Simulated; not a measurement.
**A Fermi-surface study of MgAu (space group Pm-3m, No. 221)**

```yaml
crystal:
  lattice:
    - [3.25900, 0.00000, 0.00000]
    - [0.00000, 3.25900, 0.00000]
    - [0.00000, 0.00000, 3.25900]
  atoms:
    - { symbol: Mg, position: [0.50000, 0.50000, 0.50000] }
    - { symbol: Au, position: [0.00000, 0.00000, 0.00000] }
```

The calculation used DFT PBE, scalar-relativistic, plane waves, PAW; levels and slopes on a dense k mesh at the converged density. No spin polarisation. The levels come from a k mesh of 34×34×34 points. Cell and positions as given, without relaxation (residual pressure 4 GPa).

### 1. The sheets

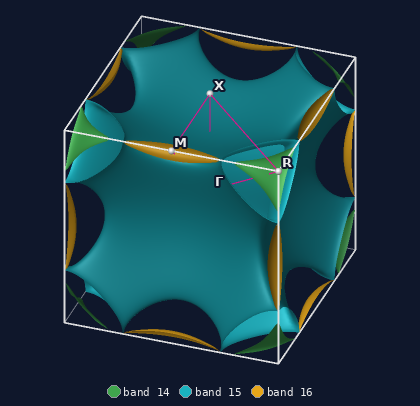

The figure shows the computed Fermi surface of this crystal. Each colour is one band. The brighter face of a sheet looks towards empty states.

Question: Describe the Fermi surface sheet by sheet.

Answer: Three bands cross the Fermi level; this is a three-dimensional metal.

Band 14: one hole pocket centred at R (1.1 % of the zone).
Band 15: a sheet that is open in all directions, neither an electron nor a hole pocket (the band is filled at M and X and empty at Γ and R).
Band 16: three electron pockets centred at M (each 0.24 % of the zone).
A pocket cut by a face of the zone is counted once with the part on the opposite face.

Question: What does the calculation give for N(E_F) and the Drude plasma frequency?

Answer: The density of states at the Fermi level is 0.55 states/eV per primitive cell. The intraband plasma frequency is 8.7 eV in all directions.

### 2. Weight on the atoms

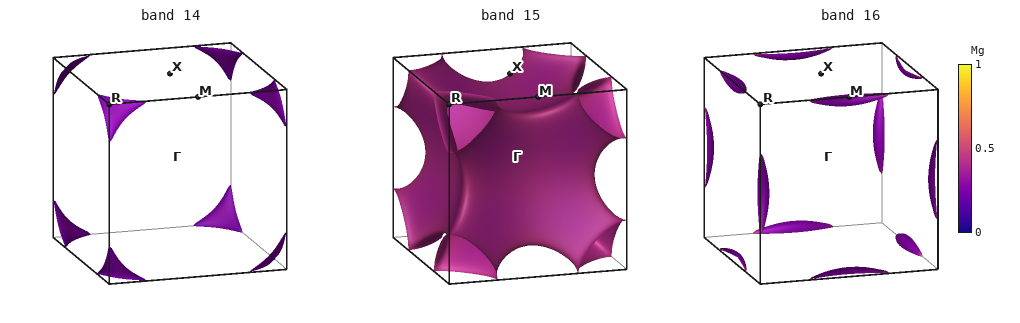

Fermi surface of this crystal, coloured by the weight of the states on Mg (Voronoi cells).

Question: How much Mg character do the sheets have, and what else?

Answer: Band 14: Au (74 %) and Mg (26 %). Band 15: Au (58 %) and Mg (42 %). Band 16: Au (71 %) and Mg (29 %).

### 3. Cuts and bands

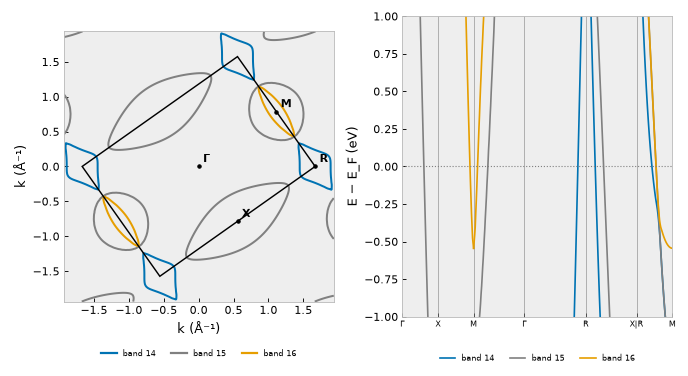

This crystal: cut through the Fermi surface in the plane through Γ, R and M, and the bands that cross the Fermi level.

Question: Give each band's level at the labelled points, in eV from the Fermi level.

Answer:
| band | Γ | R | M | X |
| --- | --- | --- | --- | --- |
| band 14 | below | above | below | below |
| band 15 | above | above | below | below |
| band 16 | above | above | −0.55 | above |

Negative values are filled states; "above" and "below" lie outside the plotted window.

Spin-orbit coupling is left out; with Au it can split, shift or remove sheets. Necks and pockets thinner than about two mesh steps aren't resolved, so separate pockets may in truth be joined.

The run (self-consistency and the dense mesh) took 34 s on 1 thread of Arm Neoverse V1, on a shared host, peak memory 0.62 GiB.
